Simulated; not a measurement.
## AlN: 5 runs along one coordinate

System: AlN (2 atoms in the cell).
Method: Kohn-Sham DFT of a periodic cell, SVWN5, built-in PAW, no spin polarisation.

The 5 runs differ only in the geometry, by an even scaling of the cell at fixed fractional positions. The structure derives from a Materials Project entry.

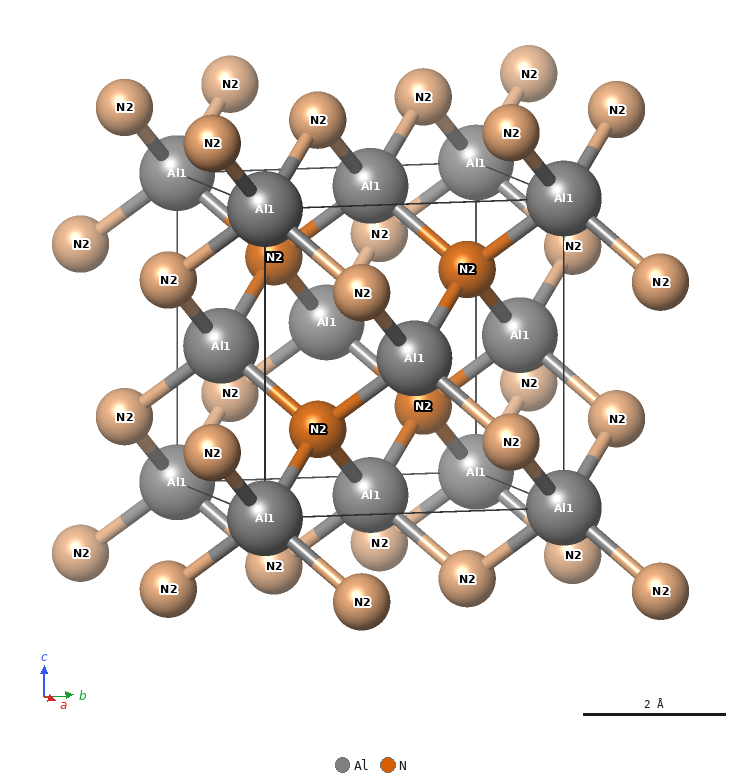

Figure 1. The structure of run 3 (ball-and-stick view of the cell 4 times as large as that of the calculation, set on its symmetry axes, seen slightly off an axis; neighbours outside the cell are drawn fainter; atoms are numbered from 1 in the order of the input).

## Input of run 3
```yaml
crystal:
  lattice:
    - [0.0, 2.1984575146, 2.1984575146]
    - [2.1984575146, 0.0, 2.1984575146]
    - [2.1984575146, 2.1984575146, 0.0]
  atoms:
    - { symbol: Al, position: [0.0, 0.0, 0.0] }
    - { symbol: "N", position: [0.25, 0.25, 0.25] }
hamiltonian:
  xc: { exchange: slater, correlation: vwn5 }
  pseudopotentials: { kind: paw }
kpoints:
  mp_grid: { grid: [10, 10, 10] }
scf:
  occupations: { method: fermi_dirac, width: 0.05 }
output:
  forces: true
  stress: true
  eigenvalues: true
```

Command:
```bash
dft run input.yaml --threads 2 --pin off --max-ram 5120MiB --backend cpu --events-out ev --progress --plain --runs-dir out
```

Run 4 differs from it as follows:
```diff
-    - [0.0, 2.1984575146, 2.1984575146]
-    - [2.1984575146, 0.0, 2.1984575146]
-    - [2.1984575146, 2.1984575146, 0.0]
+    - [0.0, 2.2127336128, 2.2127336128]
+    - [2.2127336128, 0.0, 2.2127336128]
+    - [2.2127336128, 2.2127336128, 0.0]
```

## Results, with one run withheld

| run | volume per atom (Å³) | free energy per atom, from the lowest run given (meV) | pressure (GPa) | gap on the mesh (eV) |
| --- | --- | --- | --- | --- |
| 1 | 10.001 | 3.48 | 4.95 | 3.26 |
| 2 | 10.209 | 0.00 | 0.40 | 3.26 |
| 3 | 10.626 | 9.52 | −7.45 | 3.24 |
| 4 | 10.834 | ? | ? | ? |
| 5 | 11.042 | 37.59 | −13.88 | 3.22 |

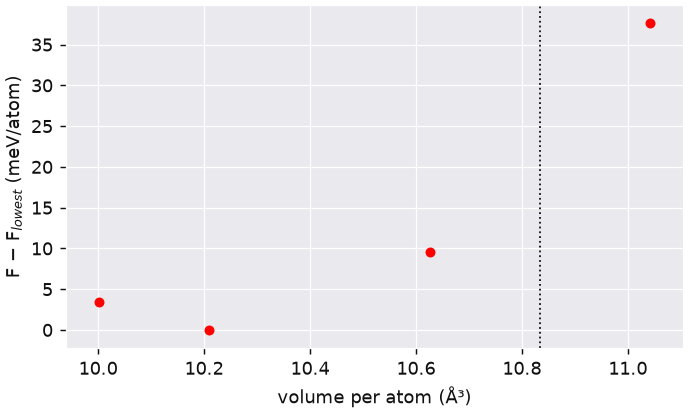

Figure 2. Free energy per atom of the runs given; the dotted line marks run 4.

Fit the runs given and predict run 4.

A quadratic polynomial in V^(−2/3) (the Birch–Murnaghan form), fitted to the 4 runs given, misses them by under 0.01 meV per atom. With x = V^(−2/3) − 0.20912 Å⁻², it reads F = 3.1991 − 2091.1 x + 3.3854e+05 x² (meV per atom). At run 4 it gives 21.47 meV per atom, and the run itself gives 21.44. The slope of the fit gives a pressure −dF/dV of −10.86 GPa there, and the run prints −10.83 GPa. The fit has its minimum at 10.230 Å³ per atom, where V d²F/dV² gives 212 GPa: the bulk modulus at this level, since symmetry fixes the shape and the positions. The gap on the mesh goes, without turning, from 3.26 eV in run 1 to 3.22 eV in run 5; run 4 has 3.23 eV. These are gaps of this functional on this mesh, which can miss the band edges; they aren't the measured gap.

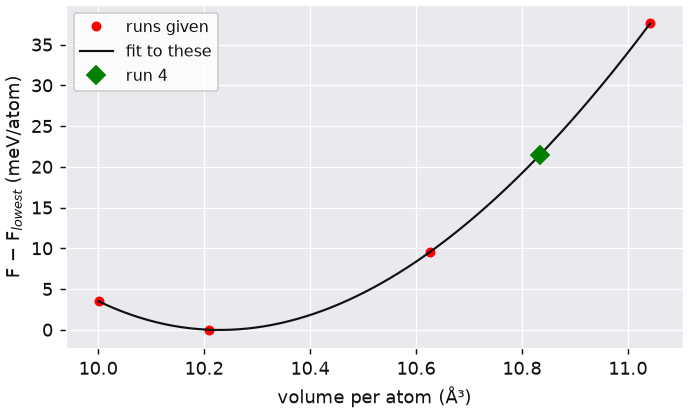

Figure 3. The fit and the withheld run.

## Output, shortened to warnings, some set-up lines, iterations and results (run 4)
```
Basis set: ecut = 420 eV, 411 PW (Γ)
Symmetry: 24 space group operations
k-points: 47 of 1000 (time reversal used)
Initial density: superposition of atomic densities (neutral atoms: chi_scale 0, normalization atom), corrected by the library's trained network
[...]
SCF iter   1: F=—  HF=-889.959157 eV  |F-HF|=—  |Δ(HF+E_count)|=         —  Δρ=8.57e-3  dr2=1.86e-2  ethr=1.77e-3  ⟨swp⟩=5.0  Hψ=2775  notcnv=0
SCF iter   2: F=—  HF=-889.954538 eV  |F-HF|=—  |Δ(HF+E_count)|=   4.62e-3  Δρ=4.93e-3  dr2=3.11e-3  ethr=2.32e-4  ⟨swp⟩=2.4  Hψ=993  notcnv=0
SCF iter   3: F=—  HF=-889.953562 eV  |F-HF|=—  |Δ(HF+E_count)|=   9.77e-4  Δρ=1.46e-3  dr2=1.84e-4  ethr=3.88e-5  ⟨swp⟩=2.5  Hψ=617  notcnv=0
SCF iter   4: F=—  HF=-889.953478 eV  |F-HF|=—  |Δ(HF+E_count)|=   8.37e-5  Δρ=1.01e-4  dr2=7.99e-7  ethr=2.30e-6  ⟨swp⟩=2.0  Hψ=523  notcnv=0
SCF iter   5: F=—  HF=-889.953478 eV  |F-HF|=—  |Δ(HF+E_count)|=   5.93e-7  Δρ=6.58e-6  dr2=4.25e-9  ethr=9.99e-9  ⟨swp⟩=2.0  Hψ=436  notcnv=0
SCF iter   6: F=-889.953478 eV  HF=-889.953478 eV  |F-HF|=5.68e-13  |Δ(HF+E_count)|=   1.03e-9  Δρ=7.34e-7  dr2=4.49e-11  ethr=5.31e-11  ⟨swp⟩=1.6  Hψ=1119  notcnv=0
SCF 1 converged in 6 iterations: F = -889.953478 eV  dr2 = 4.49e-11
SCF converged after 6 iterations
Free energy (F): -889.953478 eV
Harris-Foulkes:  -889.953478 eV  (|F-HF|=5.68e-13)
Internal energy: -889.953478 eV  (E = F + TS)
E sigma→0 (E₀):  -889.953478 eV
Fermi energy:    7.928559 eV
--- Per-component energies (eV) ---
  E_band       = 10.636999
  E_kinetic    = 157.069839
  E_local      = -227.018312  (includes V_loc(G=0)·N_el)
  E_nonlocal   = 57.134903
  E_hartree    = 77.346933
  E_xc         = -100.036585
  E_vxc        = -106.887904  (∫ρ·V_xc dr)
  E_paw        = -561.834763  (= ΣΔE_a)
  E_vpaw       = -24.355504  (= ΣTr[D̂ρ^β])
  E_aug_tail   = 0.000091  (compensation charges beyond the density's cutoff)
  E_ewald      = -292.751125
  E_core_change = 0.135541  (= ΣΔE_core)
  E_smearing   = -0.000000  (= −TS)
  E_closure    = 0.000000  (closes the sum)
  Σ components = -889.953478   (vs F -889.953478, Δ=0.00e0)
--- Forces (eV/Å), atoms counted from 1 ---
  atom   1  Al     0.00000000    -0.00000000    -0.00000000
  atom   2  N     -0.00000000     0.00000000     0.00000000
  max |Σ_I F_I| component: 1.67e-16 eV/Å
--- Stress (GPa, compression-positive) ---
      -10.828184      -0.000000      -0.000000
       -0.000000     -10.828184       0.000000
       -0.000000       0.000000     -10.828184
  P = ⅓ Tr σ = -10.8282 GPa (-108.282 kbar)
```

Cost: 5 timed runs behind this (SVWN5 single point; inputs of 2 atoms) took 0.52 to 0.57 s of wall time each (median 0.53 s), on 2 threads of Intel Xeon at 2.6 GHz (Ice Lake). The hosts were shared, so the times are rough. The program was a development build.
